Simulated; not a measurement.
Consider SiC (slab).

```
CELL_PARAMETERS angstrom
3.09412 0.00000 0.00000
-1.54706 2.67959 0.00000
0.00000 0.00000 35.35399
ATOMIC_POSITIONS crystal
Si 0.33333 0.66667 0.24043
C 0.00000 0.00000 0.25836
Si 0.00000 0.00000 0.31207
C 0.66667 0.33333 0.32981
Si 0.66667 0.33333 0.38368
C 0.00000 0.00000 0.40162
Si 0.00000 0.00000 0.45533
C 0.33333 0.66667 0.47306
Si 0.33333 0.66667 0.52708
C 0.00000 0.00000 0.54481
Si 0.00000 0.00000 0.59875
C 0.66667 0.33333 0.61614
Si 0.66667 0.33333 0.67054
C 0.00000 0.00000 0.68736
Si 0.00000 0.00000 0.74396
C 0.33333 0.66667 0.75417
```

Relaxed with some atoms or directions held in place (force components of up to 1.0 eV/Å remain).

The calculation used an electronic-structure code, DFT PBE, scalar-relativistic, plane waves, PAW.

Q: Predict the valence pseudo-density and electron localisation function between the atoms.

A: Si–C (1.90 Å): ρ is about 0.81 e/Å³ halfway; the ELF peaks at about 0.90 between the atoms.
Si–C (1.90 Å): ρ at the midpoint is about 0.81 e/Å³; the ELF peaks at about 0.90 between the atoms.
Si–C (2.00 Å): the density is about 0.69 e/Å³ at the midpoint; the ELF peaks at about 0.90 between the atoms.

Q: Does the calculation make it a metal, or give it a gap?

A: It is gapless in this calculation (a metal or semimetal).

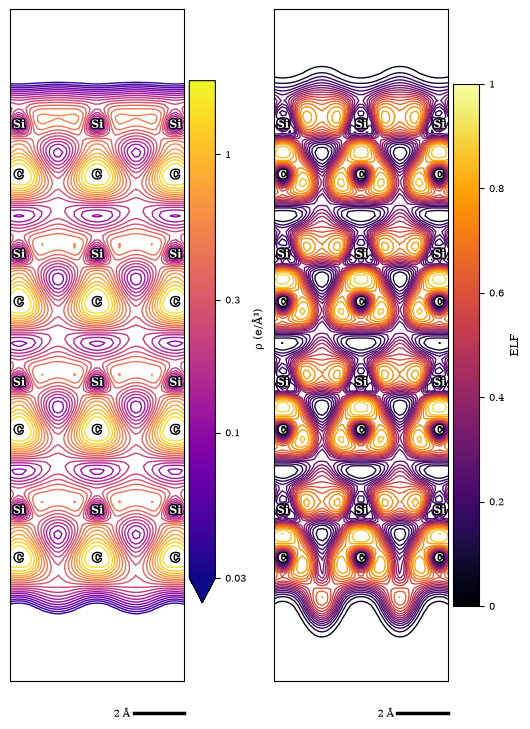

Computed valence pseudo-density and electron localisation function on the (100) plane of the calculation cell, a cut from vacuum to vacuum, in this order. Atoms just off the plane (Si, 0.9 Å away and C, 0.9 Å away) can leave unmarked features too.

Timing: a run of the PBE relaxation behind this (16 atoms in its input) needed 2.8 min (wall time) on 2 threads of Intel Xeon at 2.5 GHz (Skylake/Cascade Lake), with a peak memory of 0.62 GiB. The command was `dft run input.yaml --threads 2 --pin off --max-ram 5120MiB --backend cpu --events-out ev --progress --plain --runs-dir out`. The host was shared, and the program was a development build.
